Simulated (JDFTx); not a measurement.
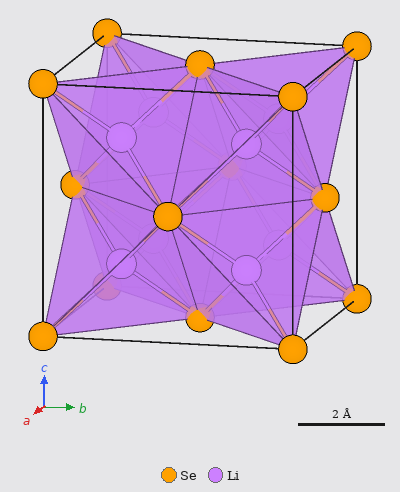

Fig. 1: The input geometry (polyhedral view of the cell 4 times as large as that of the calculation, set on its symmetry axes, seen slightly off an axis; polyhedra are completed across the faces of the cell). An atom can appear more than once, as a periodic image.

## Geometry relaxation of Li$_{2}$Se (part 1 of 2)

The run: geometry relaxation of Li$_{2}$Se (Fm-3m, 3 atoms in the cell). Method and program: Kohn-Sham DFT of a periodic cell, PBEsol, PseudoDojo-SR-PBEsol-0.4.1-standard, no spin polarisation (JDFTx 1.7.0 (patched build)).

The structure derives from an entry of the Crystallography Open Database.

## The program's output
```
*************** JDFTx 1.7.0 (patched build) ***************

Input parsed successfully to the following command list (including defaults):
[... the input with its defaults ...]

---------- Setting up symmetries ----------

Found 48 point-group symmetries of the bravais lattice
Found 48 space-group symmetries with basis
Applied RMS atom displacement 0 bohrs to make symmetries exact.

---------- Initializing the Grid ----------
R =
[            0       5.6739       5.6739  ]
[       5.6739            0       5.6739  ]
[       5.6739       5.6739            0  ]
unit cell volume = 365.322
G =
[  -0.553692   0.553692   0.553692  ]
[   0.553692  -0.553692   0.553692  ]
[   0.553692   0.553692  -0.553692  ]
Minimum fftbox size, Smin = [  68  68  68  ]
Chosen fftbox size, S = [  70  70  70  ]

---------- Initializing tighter grid for wavefunction operations ----------
R =
[            0       5.6739       5.6739  ]
[       5.6739            0       5.6739  ]
[       5.6739       5.6739            0  ]
unit cell volume = 365.322
G =
[  -0.553692   0.553692   0.553692  ]
[   0.553692  -0.553692   0.553692  ]
[   0.553692   0.553692  -0.553692  ]
Minimum fftbox size, Smin = [  48  48  48  ]
Chosen fftbox size, S = [  48  48  48  ]

---------- Exchange Correlation functional ----------
Initalized PBEsol GGA exchange.
Initalized PBEsol GGA correlation.

---------- Setting up pseudopotentials ----------
Width of ionic core gaussian charges (only for fluid interactions / plotting) set to 0

Reading pseudopotential file 'pseudo/Se.upf':
  'Se' pseudopotential, 'PBESOL' functional
  Generated using ONCVPSP code by D. R. Hamann
  16 valence electrons, 3 orbitals, 6 projectors, 1001 radial grid points, with lMax = 2
    3D    l: 2   occupation: 10.0   eigenvalue: -1.952113
    4S    l: 0   occupation:  2.0   eigenvalue: -0.635470
    4P    l: 1   occupation:  4.0   eigenvalue: -0.239251
  Core radius for overlap checks: 1.83 bohrs.

Reading pseudopotential file 'pseudo/Li.upf':
  'Li' pseudopotential, 'PBESOL' functional
  Generated using ONCVPSP code by D. R. Hamann
  3 valence electrons, 2 orbitals, 4 projectors, 1001 radial grid points, with lMax = 1
    1S    l: 0   occupation:  2.0   eigenvalue: -1.887917
    2S    l: 0   occupation:  1.0   eigenvalue: -0.103704
  Core radius for overlap checks: 1.34 bohrs.

Initialized 2 species with 3 total atoms.

Folded 1 k-points by 8x8x8 to 512 k-points.

---------- Setting up k-points, bands, fillings ----------
Reduced to 29 k-points under symmetry.
Computing the number of bands and number of electrons
Calculating initial fillings.
nElectrons:  22.000000   nBands: 17   nStates: 29

----- Setting up reduced wavefunction bases (one per k-point) -----
average nbasis = 4919.283 , ideal nbasis = 4920.082

---------- Setting up ewald sum ----------
Optimum gaussian width for ewald sums = 2.408596 bohr.
Real space sum over 1331 unit cells with max indices [  5  5  5  ]
Reciprocal space sum over 3375 terms with max indices [  7  7  7  ]

---------- Allocating electronic variables ----------
Initializing wave functions:  linear combination of atomic orbitals
Note: number of bands (17) exceeds available atomic orbitals (13)
Se pseudo-atom occupations:   s ( 2 )  p ( 4 )  d ( 10 )
Li pseudo-atom occupations:   s ( 2 1 )
	FillingsUpdate:  mu: +0.246948749  nElectrons: 22.000000
LCAOMinimize: Iter:   0  F: -125.7615640800149492  |grad|_K:  2.539e-03  alpha:  1.000e+00
	FillingsUpdate:  mu: +0.223557877  nElectrons: 22.000000
LCAOMinimize: Iter:   1  F: -125.7795475504039331  |grad|_K:  3.246e-05  alpha:  6.256e-01  linmin: -1.451e-01  cgtest:  5.996e-01
LCAOMinimize: Encountered beta<0, resetting CG.
[... 4 lines of inner loops ...]
LCAOMinimize: Encountered beta<0, resetting CG.
	FillingsUpdate:  mu: +0.223366151  nElectrons: 22.000000
LCAOMinimize: Iter:   4  F: -125.7795511399599775  |grad|_K:  3.656e-08  alpha:  9.281e-01  linmin:  2.233e-03  cgtest: -3.074e-02
LCAOMinimize: Converged (|Delta F|<1.000000e-06 for 2 iters).

--------- Lattice Minimization ---------

-------- Electronic minimization -----------
Will mix electronic density at each iteration.
	FillingsUpdate:  mu: +0.223366151  nElectrons: 22.000000
	FillingsUpdate:  mu: +0.197389335  nElectrons: 22.000000
SCF: Cycle:  0   F: -125.828059989294331   dF: -4.851e-02   |Residual|: 9.410e-02   |deigs|: 1.278e-01
	FillingsUpdate:  mu: +0.186926699  nElectrons: 22.000000
SCF: Cycle:  1   F: -125.844520022354672   dF: -1.646e-02   |Residual|: 3.039e-02   |deigs|: 3.125e-02
	FillingsUpdate:  mu: +0.182462492  nElectrons: 22.000000
SCF: Cycle:  2   F: -125.846431702965475   dF: -1.912e-03   |Residual|: 6.078e-03   |deigs|: 1.593e-02
	FillingsUpdate:  mu: +0.182462506  nElectrons: 22.000000
SCF: Cycle:  3   F: -125.846433885310361   dF: -2.182e-06   |Residual|: 1.251e-03   |deigs|: 1.771e-03
	FillingsUpdate:  mu: +0.182509070  nElectrons: 22.000000
SCF: Cycle:  4   F: -125.846435631332639   dF: -1.746e-06   |Residual|: 7.277e-04   |deigs|: 3.759e-04
	FillingsUpdate:  mu: +0.182610202  nElectrons: 22.000000
SCF: Cycle:  5   F: -125.846435806583131   dF: -1.753e-07   |Residual|: 1.831e-04   |deigs|: 1.371e-04
	FillingsUpdate:  mu: +0.182633801  nElectrons: 22.000000
SCF: Cycle:  6   F: -125.846435833341459   dF: -2.676e-08   |Residual|: 1.284e-04   |deigs|: 5.290e-05
	FillingsUpdate:  mu: +0.182659741  nElectrons: 22.000000
SCF: Cycle:  7   F: -125.846435845345127   dF: -1.200e-08   |Residual|: 3.639e-05   |deigs|: 5.959e-05
	FillingsUpdate:  mu: +0.182663029  nElectrons: 22.000000
SCF: Cycle:  8   F: -125.846435847407875   dF: -2.063e-09   |Residual|: 2.014e-05   |deigs|: 2.205e-05
	FillingsUpdate:  mu: +0.182664482  nElectrons: 22.000000
SCF: Cycle:  9   F: -125.846435847867397   dF: -4.595e-10   |Residual|: 3.605e-06   |deigs|: 1.858e-05
	FillingsUpdate:  mu: +0.182664878  nElectrons: 22.000000
SCF: Cycle: 10   F: -125.846435847967896   dF: -1.005e-10   |Residual|: 3.045e-06   |deigs|: 1.767e-05
SCF: Converged (|Delta E|<1.000000e-09 for 2 iters).

Setting wave functions to eigenvectors of Hamiltonian
# Lattice vectors:
R =
[            0       5.6739       5.6739  ]
[       5.6739            0       5.6739  ]
[       5.6739       5.6739            0  ]
unit cell volume = 365.322

# Strain tensor in Cartesian coordinates:
[            0            0            0  ]
[            0            0            0  ]
[            0            0            0  ]

# Stress tensor in Cartesian coordinates [Eh/a0^3]:
[  3.42687e-05            0            0  ]
[            0  3.42687e-05            0  ]
[            0            0  3.42687e-05  ]

# Ionic positions in lattice coordinates:
ion Se   0.000000000000000   0.000000000000000   0.000000000000000 1
ion Li   0.750000000000000   0.750000000000000   0.750000000000000 1
ion Li   0.250000000000000   0.250000000000000   0.250000000000000 1

# Forces in Cartesian coordinates:
force Se  -0.000000000000000   0.000000000000000  -0.000000000000000 1
force Li   0.000000000000000   0.000000000000000  -0.000000000000000 1
force Li  -0.000000000000000  -0.000000000000000   0.000000000000000 1

# Energy components:
   Eewald =      -63.0006886267224075
       EH =       44.9574240575848592
     Eloc =     -117.4514295606863925
      Enl =      -61.4941329375876649
      Exc =      -27.2999320550200082
 Exc_core =        9.7100873704101378
       KE =       88.7322359040535531
-------------------------------------
     Etot =     -125.8464358479678964
       TS =        0.0000000000000009
-------------------------------------
        F =     -125.8464358479678964

LatticeMinimize: Iter:   0  F: -125.846435847967896  |grad|_K:  3.033e-03

#--- Lowdin population analysis ---
# oxidation-state Se -1.105
# oxidation-state Li +0.626 +0.626

-------- Electronic minimization -----------
Will mix electronic density at each iteration.
	FillingsUpdate:  mu: +0.182664878  nElectrons: 22.000000
	FillingsUpdate:  mu: +0.182865273  nElectrons: 22.000000
SCF: Cycle:  0   F: -125.846444901144352   dF: -6.432e-07   |Residual|: 1.087e-04   |deigs|: 1.666e-05
	FillingsUpdate:  mu: +0.182864875  nElectrons: 22.000000
SCF: Cycle:  1   F: -125.846444924754095   dF: -2.361e-08   |Residual|: 3.840e-05   |deigs|: 4.254e-05
	FillingsUpdate:  mu: +0.182864848  nElectrons: 22.000000
SCF: Cycle:  2   F: -125.846444928103679   dF: -3.350e-09   |Residual|: 4.802e-06   |deigs|: 2.869e-05
	FillingsUpdate:  mu: +0.182865004  nElectrons: 22.000000
SCF: Cycle:  3   F: -125.846444928174151   dF: -7.047e-11   |Residual|: 2.431e-06   |deigs|: 1.812e-05
	FillingsUpdate:  mu: +0.182865188  nElectrons: 22.000000
SCF: Cycle:  4   F: -125.846444928187267   dF: -1.312e-11   |Residual|: 9.275e-07   |deigs|: 4.032e-05
SCF: Converged (|Delta E|<1.000000e-09 for 2 iters).

Setting wave functions to eigenvectors of Hamiltonian
LatticeMinimize: 	Wolfe criterion not satisfied: alpha: 1  (E-E0)/|gdotd0|: -0.986914  gdotd/gdotd0: 0.974005 (taking cubic step)

-------- Electronic minimization -----------
Will mix electronic density at each iteration.
	FillingsUpdate:  mu: +0.182865188  nElectrons: 22.000000
	FillingsUpdate:  mu: +0.183266523  nElectrons: 22.000000
SCF: Cycle:  0   F: -125.846462331340490   dF: -2.577e-06   |Residual|: 2.237e-04   |deigs|: 2.521e-05
	FillingsUpdate:  mu: +0.183265521  nElectrons: 22.000000
SCF: Cycle:  1   F: -125.846462432524703   dF: -1.012e-07   |Residual|: 7.437e-05   |deigs|: 8.497e-05
	FillingsUpdate:  mu: +0.183265609  nElectrons: 22.000000
SCF: Cycle:  2   F: -125.846462445382897   dF: -1.286e-08   |Residual|: 1.270e-05   |deigs|: 4.330e-05
	FillingsUpdate:  mu: +0.183265958  nElectrons: 22.000000
SCF: Cycle:  3   F: -125.846462445622663   dF: -2.398e-10   |Residual|: 7.096e-06   |deigs|: 1.686e-05
	FillingsUpdate:  mu: +0.183266385  nElectrons: 22.000000
SCF: Cycle:  4   F: -125.846462445659569   dF: -3.691e-11   |Residual|: 2.183e-06   |deigs|: 3.404e-05
SCF: Converged (|Delta E|<1.000000e-09 for 2 iters).

Setting wave functions to eigenvectors of Hamiltonian
LatticeMinimize: 	Wolfe criterion not satisfied: alpha: 3  (E-E0)/|gdotd0|: -2.89086  gdotd/gdotd0: 0.926618 (taking cubic step)

-------- Electronic minimization -----------
Will mix electronic density at each iteration.
	FillingsUpdate:  mu: +0.183266385  nElectrons: 22.000000
	FillingsUpdate:  mu: +0.184070807  nElectrons: 22.000000
SCF: Cycle:  0   F: -125.846494478029896   dF: -1.045e-05   |Residual|: 4.446e-04   |deigs|: 5.154e-05
	FillingsUpdate:  mu: +0.184069193  nElectrons: 22.000000
SCF: Cycle:  1   F: -125.846494819019497   dF: -3.410e-07   |Residual|: 1.504e-04   |deigs|: 1.649e-04
	FillingsUpdate:  mu: +0.184069050  nElectrons: 22.000000
SCF: Cycle:  2   F: -125.846494869165653   dF: -5.015e-08   |Residual|: 2.618e-05   |deigs|: 8.494e-05
	FillingsUpdate:  mu: +0.184069572  nElectrons: 22.000000
SCF: Cycle:  3   F: -125.846494869993123   dF: -8.275e-10   |Residual|: 1.668e-05   |deigs|: 1.054e-05
	FillingsUpdate:  mu: +0.184070309  nElectrons: 22.000000
SCF: Cycle:  4   F: -125.846494870057811   dF: -6.469e-11   |Residual|: 6.308e-06   |deigs|: 1.625e-05
SCF: Converged (|Delta E|<1.000000e-09 for 2 iters).

Setting wave functions to eigenvectors of Hamiltonian
# Lattice vectors:
R =
[            0      5.66418      5.66418  ]
[      5.66418            0      5.66418  ]
[      5.66418      5.66418            0  ]
unit cell volume = 363.447

# Strain tensor in Cartesian coordinates:
[  -0.00171399            0            0  ]
[            0  -0.00171399            0  ]
[            0            0  -0.00171399  ]

# Stress tensor in Cartesian coordinates [Eh/a0^3]:
[  2.84446e-05            0            0  ]
[            0  2.84446e-05            0  ]
[            0            0  2.84446e-05  ]

# Ionic positions in lattice coordinates:
ion Se   0.000000000000000   0.000000000000000  -0.000000000000000 1
ion Li   0.750000000000000   0.750000000000000   0.750000000000000 1
ion Li   0.250000000000000   0.250000000000000   0.250000000000000 1

# Forces in Cartesian coordinates:
force Se   0.000000000000000  -0.000000000000000   0.000000000000000 1
force Li  -0.000000000000000  -0.000000000000000   0.000000000000000 1
force Li  -0.000000000000000   0.000000000000000   0.000000000000000 1

# Energy components:
   Eewald =      -63.1088564564932355
       EH =       44.8815586634788346
     Eloc =     -117.2698155284160038
      Enl =      -61.4935241006425741
      Exc =      -27.3017361071973816
 Exc_core =        9.7100873185052290
       KE =       88.7357913407072800
-------------------------------------
     Etot =     -125.8464948700578105
       TS =        0.0000000000000009
-------------------------------------
        F =     -125.8464948700578105

LatticeMinimize: Iter:   1  F: -125.846494870057811  |grad|_K:  2.505e-03  alpha:  7.000e+00  linmin: -1.000e+00

#--- Lowdin population analysis ---
# oxidation-state Se -1.105
# oxidation-state Li +0.626 +0.626
```

The command was `jdftx -c 2 -i Li2Se.in -o Li2Se.out`.
